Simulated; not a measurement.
## Electronic structure of Co in real space

```
CELL_PARAMETERS angstrom
3.70800 2.14081 0.00000
-1.23600 2.14081 0.00000
0.00000 0.00000 4.02114
ATOMIC_POSITIONS crystal
Co 0.32991 0.00000 0.75131
Co 0.82991 0.50000 0.75131
Co 0.16915 0.50094 0.24869
Co 0.66915 0.00094 0.24869
```

Space group C2/m (the run itself found P-1); a structure from a database of computed crystals, not necessarily the ambient phase; changed on purpose from its base cell (atoms moved at random by about 0.05 A); computed pressure about −6 GPa in this cell; spin-polarised.

These are results of an electronic-structure code, Kohn-Sham DFT of a periodic cell, PBEsol, built-in PAW, not measurements.

The density is the valence pseudo-density of a PAW calculation; it isn't the true density close to the nuclei.

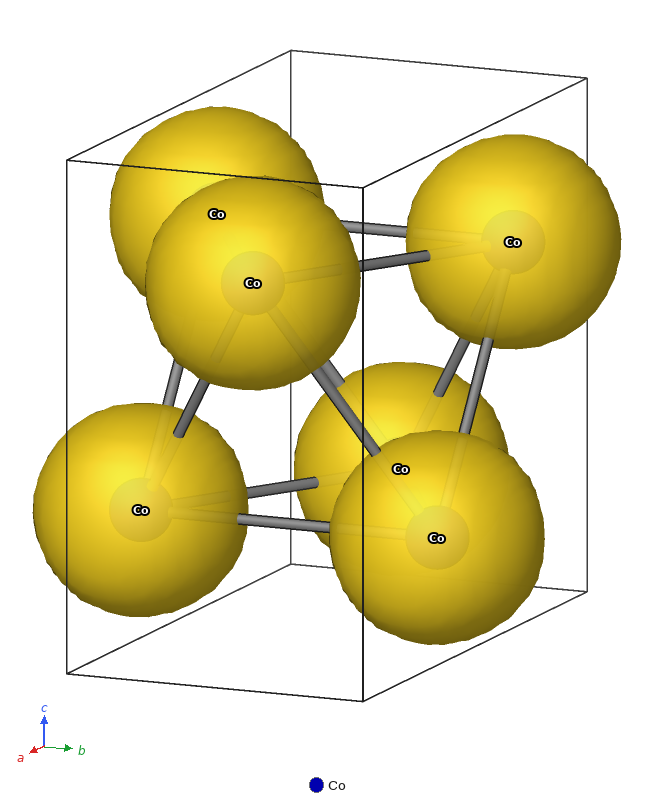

Figure 1. Isosurface of the spin density at +0.1 e/Å³ (yellow), seen slightly off an axis. Sticks mark near contacts.

> Describe the spin distribution.

The largest spin moments sit on Co: +1.7 μB (×4) in one cell of 4 atoms: parallel main moments (a ferromagnetic arrangement) in this solution. The cell of the calculation (2 atoms) carries 3.2 μB of net spin moment.

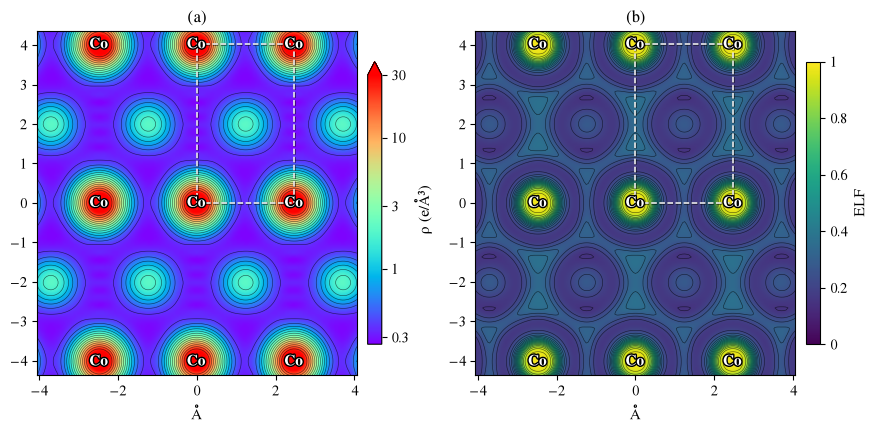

Figure 2. (a) valence electron density; (b) ELF on the (100) plane of the conventional cell.

> Interpret the plot.

The plane passes through Co nuclei.
Atoms just off the plane (Co, 0.7 Å away) can leave unmarked features too.
Co–Co (2.47 Å): ρ is about 0.35 e/Å³ halfway; the ELF is about 0.25 at the midpoint; no shared electron pair shows on this line.

Between the atoms the lowest density in this plane is 0.27 e/Å³.
The features right at Co lie inside the PAW spheres, where the map follows smoothed inner orbitals and isn't to be read closely.

> Does the calculation make it a metal, or give it a gap?

It is metallic or semimetallic at this level of theory: no gap opens.

Timing: a run of the PBEsol single point behind this (2 atoms in its input) took 1.9 min (wall time) on one thread of Intel Xeon at 2.3 GHz, with a peak memory of 0.68 GiB. Launch command: `dft run input.yaml --threads 1 --pin off --max-ram 3584MiB --backend cpu --events-out ev --progress --plain --runs-dir out`. The host was shared, and the program was a development build.
